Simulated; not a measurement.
Si: geometry relaxation

The run: geometry relaxation of Si (2 atoms in the cell). Method and program: DFT PBE+D3(BJ), scalar-relativistic, plane waves, PAW, no spin polarisation.

The structure derives from an entry of the Crystallography Open Database. Figures and captions count atoms from 1; the log counts them from 0 in places.

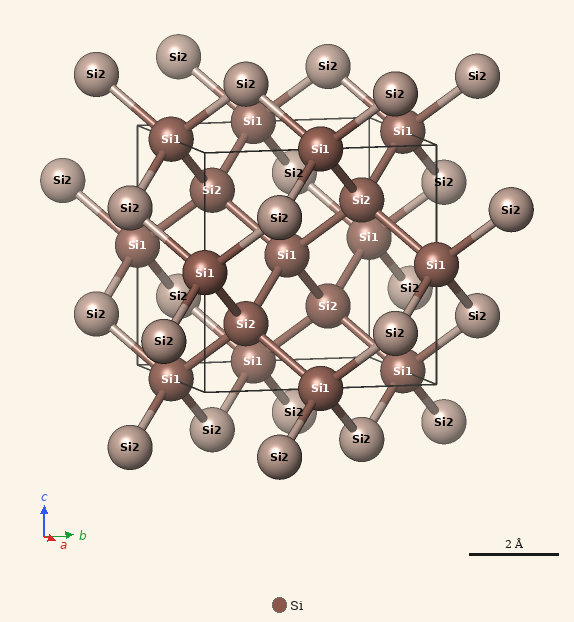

**Figure 1.** The structure as given in the input (ball-and-stick view of the cell 4 times as large as that of the calculation, set on its symmetry axes, seen slightly off an axis; neighbours outside the cell are drawn fainter; atoms are numbered from 1 in the order of the input). Near neighbours in the crystal (not all of them lie inside the picture): Si has 4 Si at 2.35 Å.

### Summary

- outcome: converged
- space group (tolerance 0.01 Å): Fd-3m (227)
- electrons treated: 8
- free energy: −1272.2429 eV
- Fermi energy: 6.568 eV
- gap on the k-point mesh: 0.57 eV
- pressure: 0.00 GPa
- final volume: 39.84 Å³
- largest force (length of the vector) at the end: under 0.001 eV/Å
- final cell: a = 3.834 Å, b = 3.834 Å, c = 3.834 Å, α = 60.00°, β = 60.00°, γ = 60.00°
- hardware: 4 threads of Arm Neoverse V1, 24 GiB of memory available, shared host
- wall time: 1.5 s (CPU time 5.2 s)
- peak memory: 0.3 GiB

### The input
```yaml
crystal:
  lattice:
    - [0.0, 2.71547, 2.71547]
    - [2.71547, 0.0, 2.71547]
    - [2.71547, 2.71547, 0.0]
  atoms:
    - { symbol: Si, position: [0.5, 0.5, 0.5] }
    - { symbol: Si, position: [0.75, 0.75, 0.75] }
basis:
  ecutwfc: 420
kpoints:
  mp_grid: { grid: [10, 10, 10] }
hamiltonian:
  xc: pbe
  dispersion: d3bj
scf:
  occupations: { method: gaussian, width: 0.02 }
output:
  forces: true
  stress: true
  eigenvalues: true
  write_density: true
  write_potential: true
  elf: true
  volumetric_format: npy
relax:
  adjacent_minimum: "off"
  f_tol: 0.005
  max_steps: 80
  cell: { stress_tol: 0.05 }
```

Run as:
```bash
dft run input.yaml --threads 4 --pin off --max-ram 10240MiB --backend cpu --events-out ev --progress --plain --runs-dir out
```

### What the program printed
```
Engine: dft, aarch64-unknown-linux-gnu
Pseudopotentials: kind: paw
Pseudopotential: Si, paw, valence charge 4, recommended cutoff 420 eV (normal), Si.paw
Functional definition: PBE
  parameter kappa = 0.804
  parameter beta = 0.06672455060314922
  exchange = pbe_x(kappa = kappa, mu = beta*pi^2/3)
  correlation = pbe_c(beta = beta)
Crystal: 2 atoms, lattice volume = 40.047 Å³
Basis set: ecut = 420 eV, 749 PW (Γ), exchange–correlation on 54×54×54 points (8 copies of the dense FFT grid, shifted against one another)
Bands: 8, of which v1, the nominal top of the filled ones, is band 4 counted from 1 (3 counted from 0)
Symmetry: 48 space group operations
Space group: Fd-3m (ITA 227), of the structure as read, at distance tolerance 3.4e-5 Å
k-points: 47 of 1000
Non-local potential: Si, projectors of the file, l = 0: 2, l = 1: 2, l = 2: 2
PAW form: soft (Blöchl's): semilocal exchange-correlation on the pseudo side does not see the compensation charge
PAW one-centre angular grid: Si, 110 points (default); XC on 64 Gauss nodes
Initial density: superposition of atomic densities (neutral atoms: chi_scale 0, normalization atom), corrected by the library's trained network
Initial wavefunctions: pseudopotential atomic-orbital guess
Functional: x = pbe(κ = 0.804, μ = 0.2195149727645171), c = pbe(β = 0.06672455060314922)
SCF iter   1: F=—  HF=-1272.242177 eV  |F-HF|=—  |Δ(HF+E_count)|=         —  Δρ=1.16e-3  dr2=2.91e-4  ethr=1.77e-3  ⟨swp⟩=6.2  Hψ=3412  notcnv=0
preconditioner: auto → none  [insulator: Δε(μ)=0.580 eV  Ē_g=9.477 eV  σ=0.020 eV  W_gap=1.00  n_scr=8 (ndim 8)  ℏωp=16.6 eV  f_vac=0.000  D(μ)=0.00/eV (n_scr^D=0)  ε∞_Penn≈4.1]
SCF iter   2: F=—  HF=-1272.242574 eV  |F-HF|=—  |Δ(HF+E_count)|=   3.97e-4  Δρ=4.81e-4  dr2=4.72e-5  ethr=3.63e-6  ⟨swp⟩=2.1  Hψ=998  notcnv=0
SCF iter   3: F=—  HF=-1272.242619 eV  |F-HF|=—  |Δ(HF+E_count)|=   4.53e-5  Δρ=9.60e-5  dr2=2.34e-6  ethr=5.90e-7  ⟨swp⟩=2.1  Hψ=567  notcnv=0
SCF iter   4: F=—  HF=-1272.242620 eV  |F-HF|=—  |Δ(HF+E_count)|=   1.36e-6  Δρ=2.21e-5  dr2=1.48e-7  ethr=2.92e-8  ⟨swp⟩=2.0  Hψ=564  notcnv=0
iter 5 did not close the SCF: its close was put off for the readings that it lacked (scf_convergence_deferred on its scf_iter line)
SCF iter   5: F=-1272.242621 eV  HF=-1272.242621 eV  |F-HF|=8.31e-10  |Δ(HF+E_count)|=   2.72e-8  Δρ=2.85e-6  dr2=1.53e-9  ethr=1.85e-9  ⟨swp⟩=2.0  Hψ=564  notcnv=0
SCF iter   6: F=-1272.242621 eV  HF=-1272.242621 eV  |F-HF|=5.68e-12  |Δ(HF+E_count)|=   1.03e-9  Δρ=3.89e-7  dr2=3.76e-11  ethr=1.91e-11  ⟨swp⟩=4.2  Hψ=1720  notcnv=0
SCF 1 converged in 6 iterations: F = -1272.242621 eV  dr2 = 3.76e-11
  greatest PAW one-centre occupation: 0.634 electrons in one spin orbital (limit 2), on the Si atom at site 1 (counted from 0), in its partial waves of l = 0
relax step   1: F+E_penalty+E_count = -1272.24262051 eV  Δ(F+E_penalty+E_count) = +0.000e0 eV  max|allowed force component| = 1.388e-17 eV/Å  Δτ_max = 0.0000 Å  P = -0.472 GPa  Ω = 40.047 Å³  (6 SCF iters, dr2 threshold 1.00e-7 eV, accepted)
Crystal: 2 atoms, lattice volume = 39.894 Å³
Initial density: handed on by an earlier stage of this run
Initial wavefunctions: those handed on with the density
iter 1 solved again at ethr=3.31e-7 eV; its pass at ethr=3.10e-3 eV (dr2=2.65e-5 eV) is discarded
SCF iter   1: F=—  HF=-1272.242937 eV  |F-HF|=—  |Δ(HF+E_count)|=         —  Δρ=2.22e-4  dr2=2.74e-5  ethr=3.31e-7  ⟨swp⟩=2.2  Hψ=3420  notcnv=0
preconditioner: auto → none  [insulator: Δε(μ)=0.575 eV  Ē_g=9.495 eV  σ=0.020 eV  W_gap=1.00  n_scr=8 (ndim 8)  ℏωp=16.6 eV  f_vac=0.000  D(μ)=0.00/eV (n_scr^D=0)  ε∞_Penn≈4.1]
SCF iter   2: F=—  HF=-1272.242929 eV  |F-HF|=—  |Δ(HF+E_count)|=   7.99e-6  Δρ=8.76e-5  dr2=3.83e-6  ethr=3.31e-7  ⟨swp⟩=1.4  Hψ=428  notcnv=0
SCF iter   3: F=-1272.242928 eV  HF=-1272.242928 eV  |F-HF|=2.26e-8  |Δ(HF+E_count)|=   7.16e-7  Δρ=9.98e-6  dr2=2.84e-8  ethr=2.50e-9  ⟨swp⟩=6.5  Hψ=2212  notcnv=0
SCF 2 converged in 3 iterations: F = -1272.242928 eV  dr2 = 2.84e-8
relax step   2: F+E_penalty+E_count = -1272.24292819 eV  Δ(F+E_penalty+E_count) = -3.077e-4 eV  max|allowed force component| = 9.714e-17 eV/Å  Δτ_max = 0.0000 Å  P = -0.126 GPa  Ω = 39.894 Å³  energy of the carried Pulay correction = +2.171e-5 eV  (3 SCF iters, dr2 threshold 2.00e-7 eV, accepted)
Crystal: 2 atoms, lattice volume = 39.839 Å³
iter 1 solved again at ethr=4.66e-8 eV; its pass at ethr=3.10e-3 eV (dr2=3.72e-6 eV) is discarded
SCF iter   1: F=—  HF=-1272.242959 eV  |F-HF|=—  |Δ(HF+E_count)|=         —  Δρ=8.37e-5  dr2=3.85e-6  ethr=4.66e-8  ⟨swp⟩=2.2  Hψ=3415  notcnv=0
preconditioner: auto → none  [insulator: Δε(μ)=0.571 eV  Ē_g=9.502 eV  σ=0.020 eV  W_gap=1.00  n_scr=8 (ndim 8)  ℏωp=16.6 eV  f_vac=0.000  D(μ)=0.00/eV (n_scr^D=0)  ε∞_Penn≈4.1]
SCF iter   2: F=—  HF=-1272.242958 eV  |F-HF|=—  |Δ(HF+E_count)|=   1.24e-6  Δρ=3.45e-5  dr2=5.79e-7  ethr=4.66e-8  ⟨swp⟩=1.4  Hψ=433  notcnv=0
SCF iter   3: F=-1272.242958 eV  HF=-1272.242958 eV  |F-HF|=5.45e-9  |Δ(HF+E_count)|=   3.87e-8  Δρ=4.35e-6  dr2=5.32e-9  ethr=4.97e-10  ⟨swp⟩=6.0  Hψ=2040  notcnv=0
SCF 3 converged in 3 iterations: F = -1272.242958 eV  dr2 = 5.32e-9
  greatest PAW one-centre occupation: 0.635 electrons in one spin orbital (limit 2), on the Si atom at site 1 (counted from 0), in its partial waves of l = 0
relax step   3: F+E_penalty+E_count = -1272.24295778 eV  Δ(F+E_penalty+E_count) = -2.959e-5 eV  max|allowed force component| = 5.204e-17 eV/Å  Δτ_max = 0.0000 Å  P = +0.001 GPa  Ω = 39.839 Å³  energy of the carried Pulay correction = +2.959e-5 eV  (3 SCF iters, dr2 threshold 3.98e-8 eV, accepted)
Initial wavefunctions: pseudopotential atomic-orbital guess (no wavefunctions were taken with the density)
iter 1 solved again at ethr=9.00e-8 eV; its pass at ethr=3.10e-3 eV (dr2=7.20e-6 eV) is discarded
SCF iter   1: F=—  HF=-1272.242922 eV  |F-HF|=—  |Δ(HF+E_count)|=         —  Δρ=5.82e-6  dr2=5.81e-9  ethr=9.00e-8  ⟨swp⟩=3.0  Hψ=4598  notcnv=0
preconditioner: auto → none  [insulator: Δε(μ)=0.570 eV  Ē_g=9.501 eV  σ=0.020 eV  W_gap=1.00  n_scr=8 (ndim 8)  ℏωp=16.6 eV  f_vac=0.000  D(μ)=0.00/eV (n_scr^D=0)  ε∞_Penn≈4.1]
SCF iter   2: F=—  HF=-1272.242922 eV  |F-HF|=—  |Δ(HF+E_count)|=   4.94e-8  Δρ=3.08e-6  dr2=1.71e-9  ethr=7.26e-11  ⟨swp⟩=2.0  Hψ=564  notcnv=0
SCF iter   3: F=—  HF=-1272.242922 eV  |F-HF|=—  |Δ(HF+E_count)|=   5.07e-9  Δρ=3.14e-7  dr2=4.36e-11  ethr=2.14e-11  ⟨swp⟩=2.1  Hψ=556  notcnv=0
SCF iter   4: F=-1272.242922 eV  HF=-1272.242922 eV  |F-HF|=1.59e-12  |Δ(HF+E_count)|=  9.09e-13  Δρ=1.32e-7  dr2=7.30e-12  ethr=1.00e-12  ⟨swp⟩=5.3  Hψ=1429  notcnv=0
SCF 4 converged in 4 iterations: F = -1272.242922 eV  dr2 = 7.30e-12
relax step   4: F+E_penalty+E_count = -1272.24292176 eV  Δ(F+E_penalty+E_count) = +3.602e-5 eV  max|allowed force component| = 5.146e-17 eV/Å  Δτ_max = 0.0000 Å  P = -0.001 GPa  Ω = 39.839 Å³  stress off target by 5.18e-4 GPa  SCF on the basis re-selected at this cell (its energy is not comparable with the rows above)  (4 SCF iters)
```

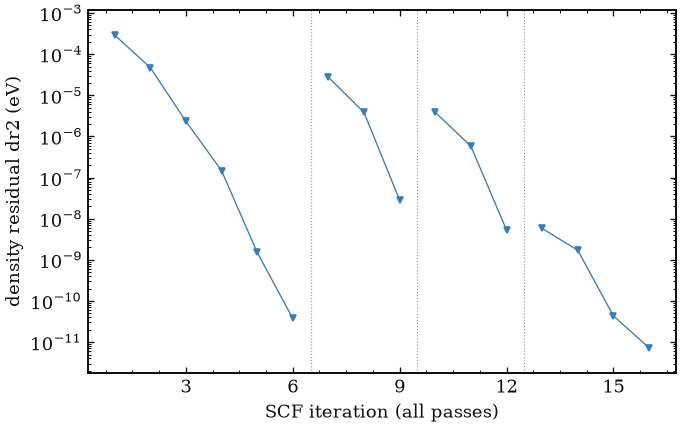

**Figure 2.** Convergence of the self-consistent field: density residual dr2 against the SCF iteration. The dotted lines part the SCF passes of the relaxation: geometry steps, rejected trials and re-solves on a re-selected basis. The passes take 6, 3, 3 and 4 iterations.

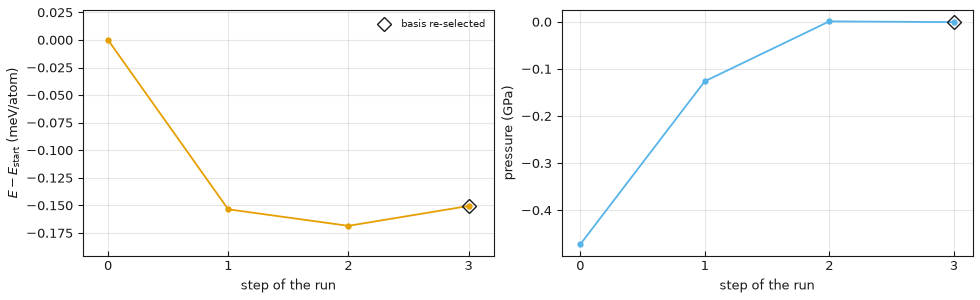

**Figure 3.** Progress of the relaxation, step by step (the first geometry is step 0 here and step 1 in the log). No atom moves by more than 0.005 Å relative to the cell. The volume changes by −0.5 %, with a = b = c 5.431 → 5.422 Å (−0.2 %). Among the contacts that change: Si1–Si2 2.352 → 2.348 Å. The space group stays Fd-3m (No. 227). After 2 geometry steps the energy has fallen by 0.2 meV per atom. All forces vanish by symmetry, so only the cell relaxes. The pressure goes from −0.47 to 0.00 GPa. A last SCF at the same geometry on a re-selected plane-wave basis shifts the energy by +0.0 meV per atom. (Atoms are counted from 1 in the order of the input.)

```
basis re-selected at this cell: Δ(F+E_penalty+E_count) = +3.602e-5 eV, ΔP = -0.002 GPa vs the last step (what re-selecting the basis moved, of the pressure what is left beyond the Pulay correction that the steps carried, after the strain that the cell walked since its last selection, with what the two solves' SCF thresholds leave and, on support functions, any second-order correction that the steps lacked; it is no measure of the basis error at this ecutwfc). This SCF's stress stands 5.18e-4 GPa from its target on what of the cell is left free (relax.cell.stress_tol is 5.00e-2 GPa) and its largest allowed force component is 5.15e-17 eV/Å (relax.f_tol is 5.00e-3 eV/Å): within both
SCF converged after 4 iterations
Free energy (F): -1272.242922 eV
Harris-Foulkes:  -1272.242922 eV  (|F-HF|=1.59e-12)
Internal energy: -1272.242922 eV  (E = F + TS)
E sigma→0 (E₀):  -1272.242922 eV
Fermi energy:    6.568145 eV
--- Per-component energies (eV) ---
  E_band       = 9.635798
  E_kinetic    = 81.019133
  E_local      = -54.515716  (includes V_loc(G=0)·N_el)
  E_nonlocal   = 52.094894
  E_hartree    = 14.854747
  E_xc         = -110.512745
  E_vxc        = -93.665069  (∫ρ·V_xc dr)
  E_paw        = -1025.632862  (= ΣΔE_a)
  E_vpaw       = -5.006934  (= ΣTr[D̂ρ^β])
  E_aug_tail   = 0.000012  (compensation charges beyond the density's cutoff)
  E_ewald      = -228.918756
  E_disp       = -0.631629  (pairwise vdW)
  E_smearing   = -0.000000  (= −TS)
  E_closure    = 0.000000  (closes the sum)
  Σ components = -1272.242922   (vs F -1272.242922, Δ=0.00e0)
--- Forces (eV/Å), atoms counted from 1 ---
  atom   1  Si     0.00000000     0.00000000    -0.00000000
  atom   2  Si     0.00000000    -0.00000000     0.00000000
  max |Σ_I F_I| component: 6.01e-17 eV/Å
--- Stress (GPa, compression-positive) ---
       -0.000518      -0.000000      -0.000000
        0.000000      -0.000518       0.000000
       -0.000000      -0.000000      -0.000518
  P = ⅓ Tr σ = -0.0005 GPa (-0.005 kbar)
--- Band table (eV; the first three rows and the last of 47) ---
  k-point 0: bands = ["-5.7134", "6.2832", "6.2832", "6.2832", "8.8460", "8.8460", "8.8460", "9.7057"]
  k-point 1: bands = ["-5.5819", "5.1370", "6.0836", "6.0836", "8.8671", "9.1397", "9.1397", "10.6181"]
  k-point 2: bands = ["-5.1937", "3.2687", "5.7010", "5.7010", "8.5182", "9.6491", "9.6491", "12.3777"]
  k-point 46: bands = ["-1.4017", "-1.4017", "2.4884", "2.4884", "9.7145", "9.7145", "12.2234", "12.2234"]
--- Relaxed structure (3 steps of the walk, 3 accepted, 1 SCFs on fresh bases) ---
  F+E_penalty+E_count = -1272.24292176 eV   max|allowed force component| = 5.146e-17 eV/Å   (the final SCF, on the basis selected at the relaxed cell)
  cell:  # Å, volume = 39.8385 Å³
    - [-2.197379189186223e-34, 2.7107602151787877, 2.710760215178788]
    - [2.710760215178788, -1.568419203875674e-34, 2.710760215178788]
    - [2.710760215178788, 2.7107602151787877, -1.4728809782588816e-34]
  atoms:
    - { symbol: Si, position: [0.49999999999999994, 0.5, 0.5] }
    - { symbol: Si, position: [0.75, 0.75, 0.75] }
```

### Trajectory as extended XYZ (Å, eV, eV/Å), 4 frames, from step=1 to step=4
```
2
Lattice="0.0000 2.7155 2.7155 2.7155 0.0000 2.7155 2.7155 2.7155 0.0000" Properties=species:S:1:pos:R:3:forces:R:3 step=1 energy=-1272.24262 pressure_GPa=-0.47
Si    2.7155    2.7155    2.7155    0.0000   0.0000   0.0000
Si    4.0732    4.0732    4.0732    0.0000   0.0000   0.0000
2
Lattice="0.0000 2.7120 2.7120 2.7120 0.0000 2.7120 2.7120 2.7120 0.0000" Properties=species:S:1:pos:R:3:forces:R:3 step=2 energy=-1272.24293 pressure_GPa=-0.13
Si    2.7120    2.7120    2.7120    0.0000   0.0000   0.0000
Si    4.0680    4.0680    4.0680    0.0000   0.0000   0.0000
2
Lattice="0.0000 2.7108 2.7108 2.7108 0.0000 2.7108 2.7108 2.7108 0.0000" Properties=species:S:1:pos:R:3:forces:R:3 step=3 energy=-1272.24296 pressure_GPa=0.00
Si    2.7108    2.7108    2.7108    0.0000   0.0000   0.0000
Si    4.0661    4.0661    4.0661    0.0000   0.0000   0.0000
2
Lattice="0.0000 2.7108 2.7108 2.7108 0.0000 2.7108 2.7108 2.7108 0.0000" Properties=species:S:1:pos:R:3:forces:R:3 step=4 energy=-1272.24292 pressure_GPa=-0.00
Si    2.7108    2.7108    2.7108    0.0000   0.0000   0.0000
Si    4.0661    4.0661    4.0661    0.0000   0.0000   0.0000
```

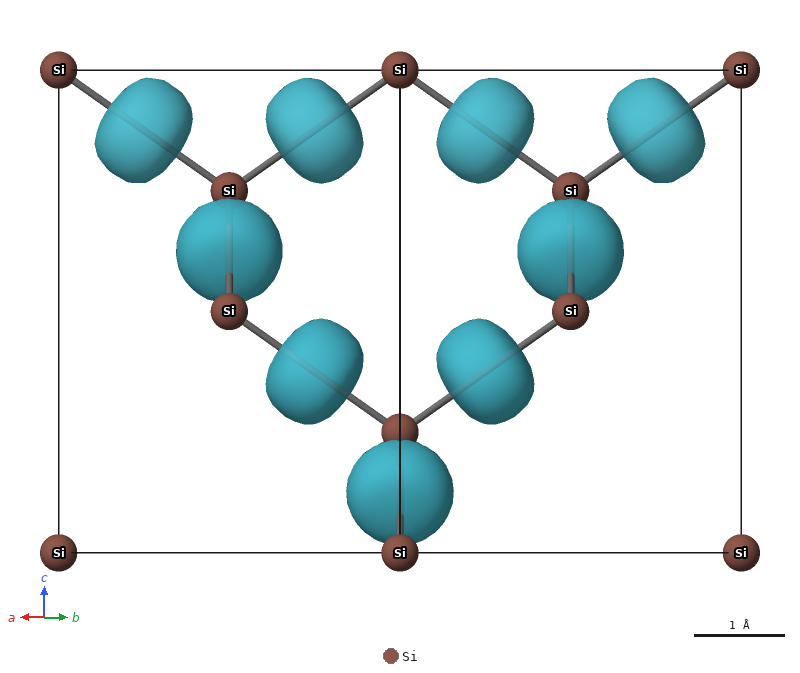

**Figure 4.** Isosurface of the electron localisation function at 0.85 (cyan), seen along [110]. Only the valence region is drawn (cores and ρ < 0.01 e/Å³ removed). Sticks mark near contacts. The outline is the cell set on symmetry axes. The ELF exceeds this value in 16 regions between bonded Si–Si atoms (shared pairs), counted in one cell of 8 atoms.  Values along some short contacts: Si–Si (2.35 Å): the ELF peaks at about 0.95 between the atoms, which marks a covalent bond. The plotted fields are those of the smooth pseudo-waves, so they aren't physical inside the PAW spheres.

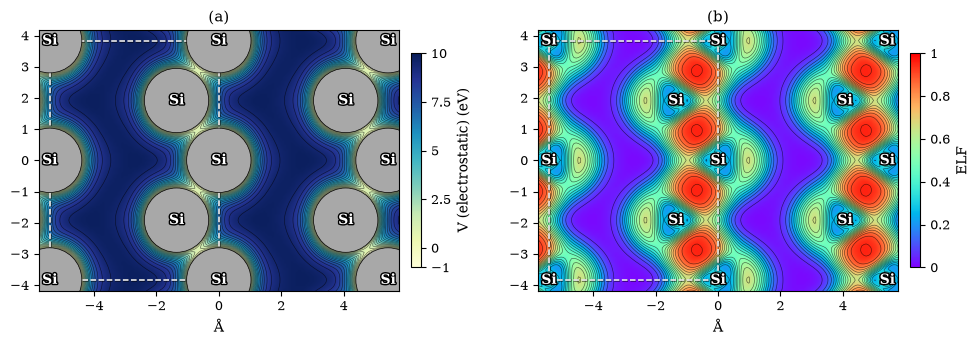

**Figure 5.** (a) electrostatic potential (local pseudopotential plus Hartree) felt by an electron; (b) electron localisation function on the (101) plane of the conventional cell. Grey discs, where drawn, cover atomic cores. Atoms in the plane: Si. Outside the cores the potential energy rises away from the atoms and is highest about 2.3 Å from the nearest atoms; outside the discs it spans about 10 eV, and its zero is arbitrary.
